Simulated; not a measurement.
**Phonon calculation, with input and output: GaAs**

The run: phonon calculation of GaAs (4 atoms in the cell). Method and program: DFT PBE, scalar-relativistic, plane waves, PAW, no spin polarisation.

The structure derives from a Materials Project entry. It belongs to a series of runs on one base structure; here: zone-centre phonons at 8 GPa.

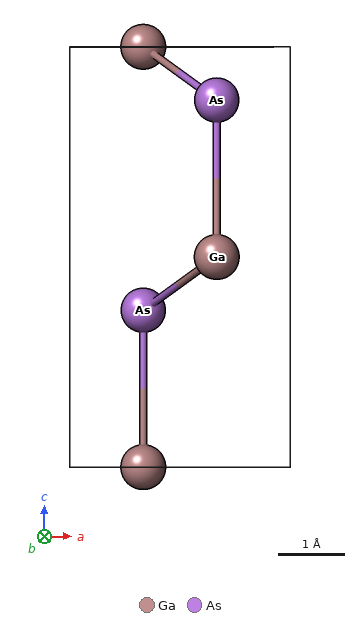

The input geometry (ball-and-stick view of the cell of the calculation, along the b axis). Near neighbours in the crystal (not all of them lie inside the picture): Ga has 4 As at 2.40 to 2.41 Å; As has 4 Ga at 2.40 to 2.41 Å.

Results in brief

```json
{"quantity": "outcome", "value": "converged"}
{"quantity": "space group (tolerance 0.01 Å)", "value": "P6₃mc (186)"}
{"quantity": "electrons treated", "value": "56"}
{"quantity": "free energy", "value": "−17279.4628 eV"}
{"quantity": "Fermi energy", "value": "9.076 eV"}
{"quantity": "gap on the k-point mesh", "value": "0.87 eV"}
{"quantity": "ε∞ (xx, yy, zz)", "value": "11.73, 11.73, 12.14"}
{"quantity": "Born charges (mean of the diagonal)", "value": "Ga1, Ga2 (1.95 e); As3, As4 (−1.95 e)"}
{"quantity": "hardware", "value": "1 thread of AMD EPYC (Zen 5), 64 GiB of memory available, shared host"}
{"quantity": "wall time", "value": "6.7 min"}
{"quantity": "peak memory", "value": "2.6 GiB"}
```

Notes

Warnings of the run: the k-point mesh is coarse for the field response.

Input
```yaml
crystal:
  lattice:
    - [3.9098505531, 0.0, 0.0]
    - [-1.9549252766, 3.386029904, 0.0]
    - [0.0, 0.0, 6.4564887242]
  atoms:
    - { symbol: Ga, position: [0.3333333333, 0.6666666667, 1.0003512499] }
    - { symbol: Ga, position: [0.6666666667, 0.3333333333, 0.5003512499] }
    - { symbol: As, position: [0.3333333333, 0.6666666667, 0.3736487501] }
    - { symbol: As, position: [0.6666666667, 0.3333333333, 0.8736487501] }
basis:
  ecutwfc: 420
kpoints:
  mp_grid: { grid: [12, 12, 6] }
hamiltonian:
  xc: pbe
scf:
  occupations: { method: fixed }
output:
  eigenvalues: true
phonons:
  method: dfpt
  dielectric: true
  rigid_motions: translations
  eigenvectors: true
```

Run as:
```bash
dft run input.yaml --threads 1 --pin off --max-ram 3072MiB --backend cpu --events-out ev --progress --plain --runs-dir out
```

Log
```
Engine: dft, x86_64-unknown-linux-gnu
Pseudopotentials: kind: paw
Pseudopotential: Ga, paw, valence charge 13, recommended cutoff 420 eV (normal), Ga.paw
Pseudopotential: As, paw, valence charge 15, recommended cutoff 420 eV (normal), As.paw
Functional definition: PBE
  parameter kappa = 0.804
  parameter beta = 0.06672455060314922
  exchange = pbe_x(kappa = kappa, mu = beta*pi^2/3)
  correlation = pbe_c(beta = beta)
Crystal: 4 atoms, lattice volume = 85.477 Å³
Basis set: ecut = 420 eV, 1689 PW (Γ), exchange–correlation on 54×54×96 points (8 copies of the dense FFT grid, shifted against one another)
Bands: 34, of which v1, the nominal top of the filled ones, is band 28 counted from 1 (27 counted from 0)
Symmetry: 12 space group operations
k-points: 242 of 864 (irreducible under 2 space group operations, time reversal used)
Non-local potential: Ga, projectors of the file, l = 0: 2, l = 1: 2, l = 2: 3, l = 3: 1
Non-local potential: As, projectors of the file, l = 0: 2, l = 1: 2, l = 2: 3, l = 3: 1
PAW form: soft (Blöchl's): semilocal exchange-correlation on the pseudo side does not see the compensation charge
PAW one-centre angular grid: Ga, 590 points (default); XC on 64 Gauss nodes
PAW one-centre angular grid: As, 590 points (default); XC on 64 Gauss nodes
Initial density: superposition of atomic densities (neutral atoms: chi_scale 0, normalization atom), corrected by the library's trained network
Initial wavefunctions: pseudopotential atomic-orbital guess
Functional: x = pbe(κ = 0.804, μ = 0.2195149727645171), c = pbe(β = 0.06672455060314922)
SCF iter   1: F=—  HF=-17279.465610 eV  |F-HF|=—  |Δ(HF+E_count)|=         —  Δρ=1.57e-3  dr2=3.40e-3  ethr=1.77e-3  ⟨swp⟩=4.9  Hψ=27589  notcnv=0  defer=865
preconditioner: auto → Resta (q_TF=auto, 2.543 Å⁻¹)  ε∞=3.6  [insulator: Δε(μ)=0.858 eV  Ē_g=14.904 eV  n_scr=22 (ndim 8)  ℏωp=24.1 eV  f_vac=0.070  ε∞_Penn≈3.6]
SCF iter   2: F=—  HF=-17279.462876 eV  |F-HF|=—  |Δ(HF+E_count)|=   2.73e-3  Δρ=8.88e-4  dr2=7.34e-4  ethr=6.08e-6  ⟨swp⟩=2.0  Hψ=15006  notcnv=0  defer=966
SCF iter   3: F=—  HF=-17279.462742 eV  |F-HF|=—  |Δ(HF+E_count)|=   1.34e-4  Δρ=3.76e-4  dr2=1.88e-4  ethr=1.31e-6  ⟨swp⟩=2.0  Hψ=12737  notcnv=0  defer=966
SCF iter   4: F=—  HF=-17279.462767 eV  |F-HF|=—  |Δ(HF+E_count)|=   2.51e-5  Δρ=1.50e-4  dr2=1.90e-5  ethr=3.35e-7  ⟨swp⟩=2.0  Hψ=10206  notcnv=0  defer=956
SCF iter   5: F=—  HF=-17279.462780 eV  |F-HF|=—  |Δ(HF+E_count)|=   1.29e-5  Δρ=4.41e-5  dr2=1.94e-6  ethr=3.40e-8  ⟨swp⟩=2.0  Hψ=12253  notcnv=0  defer=331
SCF iter   6: F=—  HF=-17279.462780 eV  |F-HF|=—  |Δ(HF+E_count)|=   6.93e-7  Δρ=7.52e-6  dr2=4.71e-8  ethr=3.46e-9  ⟨swp⟩=2.0  Hψ=12253  notcnv=0  defer=331
SCF iter   7: F=—  HF=-17279.462780 eV  |F-HF|=—  |Δ(HF+E_count)|=   5.78e-8  Δρ=1.11e-6  dr2=9.97e-10  ethr=8.41e-11  ⟨swp⟩=2.0  Hψ=12470  notcnv=0  defer=331
SCF iter   8: F=—  HF=-17279.462780 eV  |F-HF|=—  |Δ(HF+E_count)|=   1.24e-9  Δρ=4.76e-7  dr2=1.99e-10  ethr=1.00e-12  ⟨swp⟩=12.1  Hψ=52751  notcnv=0
SCF iter   9: F=-17279.462780 eV  HF=-17279.462780 eV  |F-HF|=9.09e-11  |Δ(HF+E_count)|=  5.75e-10  Δρ=1.54e-7  dr2=2.86e-11  ethr=1.00e-12  ⟨swp⟩=6.0  Hψ=42123  notcnv=0
SCF 1 converged in 9 iterations: F = -17279.462780 eV  dr2 = 2.86e-11
  greatest PAW one-centre occupation: 0.999 electrons in one spin orbital (limit 2), on the As atom at site 3 (counted from 0), in its partial waves of l = 2
DFPT response loops at Γ: preconditioner auto → Resta (q_TF=auto, 2.543 Å⁻¹)  ε∞=8.3 (no band partly filled); β = 1.00, the filter's whole step (`scf.mixing.beta` (0.50) is not read by the response loops at its default; to damp them type it under 1.00, their step now; it binds the ground state too); Broyden in place of MSR1
the response loops of the zone centre start from zero, take more passes and end by a threshold: the memory limit or budget leaves too little room for the subspace of the ground state's own states beside the solves, or none could be made (phonons.method)
── the response to a field inside a basis, on 18×18×10 k-points: an SCF that follows is theirs, and a resumed run solves both again ──
── the response to a field inside a basis, on 18×18×10 k-points: an SCF that follows is theirs, and a resumed run solves both again ──
── the response to a field inside a basis, on 14×14×8 k-points: an SCF that follows is theirs, and a resumed run solves both again ──
Bands: 29, of which v1, the nominal top of the filled ones, is band 28 counted from 1 (27 counted from 0)
k-points: 224
Initial density: handed on by an earlier stage of this run
Initial wavefunctions: pseudopotential atomic-orbital guess (no wavefunctions were taken with the density)
Eigensolver: Dense (224 Hₖ)
SCF iter   1: F=—  HF=-17279.438371 eV  |F-HF|=—  |Δ(HF+E_count)|=         —  Δρ=2.13e-4  dr2=1.74e-5  ethr=1.00e-1
preconditioner: auto → Resta (q_TF=auto, 2.543 Å⁻¹)  ε∞=4.5  [insulator: Δε(μ)=0.909 eV  Ē_g=12.813 eV  n_scr=22 (ndim 8)  ℏωp=24.1 eV  f_vac=0.066  ε∞_Penn≈4.5]
SCF iter   2: F=—  HF=-17279.438375 eV  |F-HF|=—  |Δ(HF+E_count)|=   4.23e-6  Δρ=1.69e-4  dr2=1.18e-5  ethr=3.12e-8
SCF iter   3: F=—  HF=-17279.438377 eV  |F-HF|=—  |Δ(HF+E_count)|=   1.58e-6  Δρ=2.03e-5  dr2=2.35e-7  ethr=2.10e-8
SCF iter   4: F=-17279.438376 eV  HF=-17279.438375 eV  |F-HF|=8.01e-8  |Δ(HF+E_count)|=   1.31e-6  Δρ=8.60e-6  dr2=5.87e-8  ethr=4.20e-10
SCF 1 converged in 4 iterations: F = -17279.438376 eV  dr2 = 5.87e-8
DFPT response loops at Γ: preconditioner auto → Resta (q_TF=auto, 2.543 Å⁻¹)  ε∞=8.1 (no band partly filled); β = 1.00, the filter's whole step (`scf.mixing.beta` (0.50) is not read by the response loops at its default; to damp them type it under 1.00, their step now; it binds the ground state too); Broyden in place of MSR1
WARN: field response: inside a basis, on 14×14×8 points, memory doesn't hold the 18×18×10 that were asked: take ε∞, Z* and everything formed from them with what they may err, as stated (eps_inf_uncertainty, zstar_uncertainty_e), and compare with field_mesh: kpoints on a denser kpoints.mp_grid
WARN: field response: ε∞ stands inside a basis, on 14×14×8 points; the force constants stand on the 12×12×6 k-mesh, whose period is 8.56 times the interband length at k = (0.0000, 0.0000, 0.0000), direct gap 0.869 eV, under 14: take them and everything formed from them as unconverged, and compare with a denser kpoints.mp_grid
SCF converged after 9 iterations
Free energy (F): -17279.462780 eV
Harris-Foulkes:  -17279.462780 eV  (|F-HF|=9.09e-11)
Internal energy: -17279.462780 eV  (E = F + TS)
E sigma→0 (E₀):  -17279.462780 eV
Fermi energy:    9.076197 eV
--- Per-component energies (eV) ---
  E_band       = -587.049222
  E_kinetic    = 442.201229
  E_local      = -7682.110944  (includes V_loc(G=0)·N_el)
  E_nonlocal   = -491.673495
  E_hartree    = 3889.916449
  E_xc         = -298.667595
  E_vxc        = -277.320939  (∫ρ·V_xc dr)
  E_paw        = -7647.998529  (= ΣΔE_a)
  E_vpaw       = -357.977811  (= ΣTr[D̂ρ^β])
  E_aug_tail   = -0.000205  (compensation charges beyond the density's cutoff)
  E_ewald      = -5491.129690
  E_smearing   = -0.000000  (= −TS)
  E_closure    = -0.000000  (closes the sum)
  Σ components = -17279.462780   (vs F -17279.462780, Δ=0.00e0)
--- Band table (eV; the first three rows and the last of 242) ---
  k-point 0: bands = ["-26.2475", "-26.2472", "-26.2438", "-26.2438", "-26.2432", "-26.2432", "-26.2328", "-26.2328", "-26.2320", "-26.2320", "-6.0360", "-5.9347", "-5.9303", "-5.9303", "-5.9146", "-5.9146", "-5.8484", "-5.8484", "-5.8335", "-5.8335", "-4.1910", "-2.2675", "1.9857", "7.7219", "7.7219", "8.8484", "9.0762", "9.0762", "9.9455", "10.0087", "12.5517", "12.5517", "12.9501", "14.5668"]
  k-point 1: bands = ["-26.2475", "-26.2472", "-26.2438", "-26.2438", "-26.2433", "-26.2433", "-26.2328", "-26.2328", "-26.2321", "-26.2321", "-6.0301", "-5.9428", "-5.9295", "-5.9295", "-5.9159", "-5.9159", "-5.8472", "-5.8472", "-5.8343", "-5.8343", "-4.1032", "-2.4815", "2.3677", "7.7038", "7.7924", "7.7924", "8.9536", "8.9536", "10.0358", "10.8995", "12.6648", "12.6648", "12.9129", "14.3664"]
  k-point 2: bands = ["-26.2474", "-26.2473", "-26.2437", "-26.2437", "-26.2434", "-26.2434", "-26.2326", "-26.2326", "-26.2322", "-26.2322", "-6.0135", "-5.9636", "-5.9271", "-5.9271", "-5.9193", "-5.9193", "-5.8440", "-5.8440", "-5.8366", "-5.8366", "-3.8471", "-2.9523", "3.3371", "6.1386", "7.9951", "7.9951", "8.6532", "8.6532", "10.3017", "11.1405", "12.9697", "12.9697", "13.6851", "13.9096"]
  k-point 241: bands = ["-26.2466", "-26.2466", "-26.2435", "-26.2435", "-26.2429", "-26.2429", "-26.2324", "-26.2324", "-26.2317", "-26.2317", "-6.0466", "-6.0466", "-5.8999", "-5.8999", "-5.8955", "-5.8955", "-5.8503", "-5.8503", "-5.8382", "-5.8382", "-1.9194", "-1.9194", "2.4078", "2.4078", "5.4587", "5.4587", "6.9312", "6.9312", "11.4069", "11.4069", "13.9311", "13.9311", "14.6736", "14.6736"]
--- Phonons (Γ-DFPT): 4 representative perturbations + reference, on 242 of 864 k-points (Σ response iterations 31) ---
  k mesh reduced under 2 symmetry operations, with k and −k counted as one. Each operation leaves every solved perturbation unchanged. A smaller set is not considered because the run solves the response to a homogeneous field
  ASR residual: 7.735e-5 → 0.000e0 eV/Å²; symmetrization residual: 1.741e-5 eV/Å²
  ASR residual per site (eV/Å²): 3.61e-5 3.61e-5 7.73e-5 7.73e-5
  Γ frequencies (cm⁻¹): 0.00 0.00 0.00 45.70 45.70 209.86 261.34 277.99 277.99 284.72 285.47 285.47
  ε∞ (high-frequency dielectric tensor):
       11.733616    -0.000000    -0.000000
       -0.000000    11.733616    -0.000000
       -0.000000    -0.000000    12.140737
  ε⁰ (static dielectric tensor: ions relaxed, cell fixed):
       13.126544    -0.000000    -0.000000
       -0.000000    13.126544     0.000000
       -0.000000     0.000000    13.832661
  ε⁰ − ε∞ (ionic part):
        1.392928    -0.000000    -0.000000
       -0.000000     1.392928     0.000000
       -0.000000     0.000000     1.691923
  softest optical mode at Γ: 45.70 cm⁻¹; the repairs (sum rule, projections) moved no ω² at Γ by more than (1.05 cm⁻¹)²
  Born effective charges Z* (e; rows j = field, columns β = displacement):
    site 0:
         1.88695   -0.00000   -0.00000
        -0.00000    1.88695    0.00000
        -0.00000    0.00000    2.07416
    site 1:
         1.88695   -0.00000   -0.00000
        -0.00000    1.88695    0.00000
        -0.00000   -0.00000    2.07416
    site 2:
        -1.88695    0.00000    0.00000
         0.00000   -1.88695   -0.00000
         0.00000    0.00000   -2.07416
    site 3:
        -1.88695    0.00000    0.00000
         0.00000   -1.88695    0.00000
         0.00000    0.00000   -2.07416
  Z* charge neutrality: 2.186e-2 e pre-enforcement
  solved inside a basis spanned on kpoints, on 14×14×8 k-points transformed towards the longest dipole, which do not settle them: ε∞ is read to err by 2.9e-1, Z* by 6.2e-2 e (field_mesh: kpoints solves on kpoints); Z* is corrected for what the basis lacks
  optical modes at Γ without the LO–TO term, one row a degenerate level:
      ω (cm⁻¹)  modes    IR ((D/Å)²/amu)
         45.70      2             0.0000
        209.86      1             0.0000
        261.34      1             0.0000
        277.99      2             0.0000
        284.72      1             5.4966
        285.47      2             9.0984
  optical modes at Γ + LO–TO along q̂ = [1.0000, 0.0000, 0.0000]:
      ω (cm⁻¹)  modes    IR ((D/Å)²/amu)
         45.70      2             0.0000
        209.86      1             0.0000
        261.34      1             0.0000
        277.99      2             0.0000
        284.72      1             5.4966
        285.47      1             4.5492
        301.94      1             4.5492
  optical modes at Γ + LO–TO along q̂ = [0.0000, 1.0000, 0.0000]:
      ω (cm⁻¹)  modes    IR ((D/Å)²/amu)
         45.70      2             0.0000
        209.86      1             0.0000
        261.34      1             0.0000
        277.99      2             0.0000
        284.72      1             5.4966
        285.47      1             4.5492
        301.94      1             4.5492
  optical modes at Γ + LO–TO along q̂ = [0.0000, 0.0000, 1.0000]:
      ω (cm⁻¹)  modes    IR ((D/Å)²/amu)
         45.70      2             0.0000
        209.86      1             0.0000
        261.34      1             0.0000
        277.99      2             0.0000
        285.47      2             9.0984
        303.91      1             5.4966
```

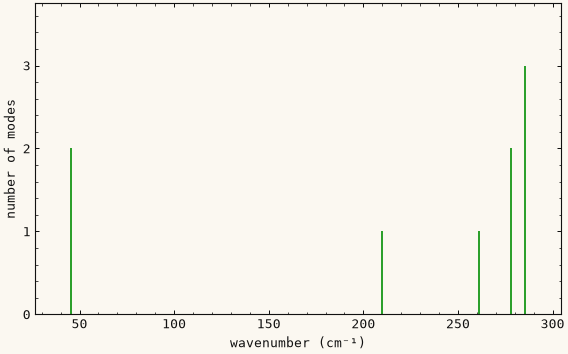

Optical phonons at the zone centre (no LO–TO term); neighbouring modes closer than 3 cm⁻¹ are counted in one stick. 9 modes from 46 to 285 cm⁻¹, none imaginary.
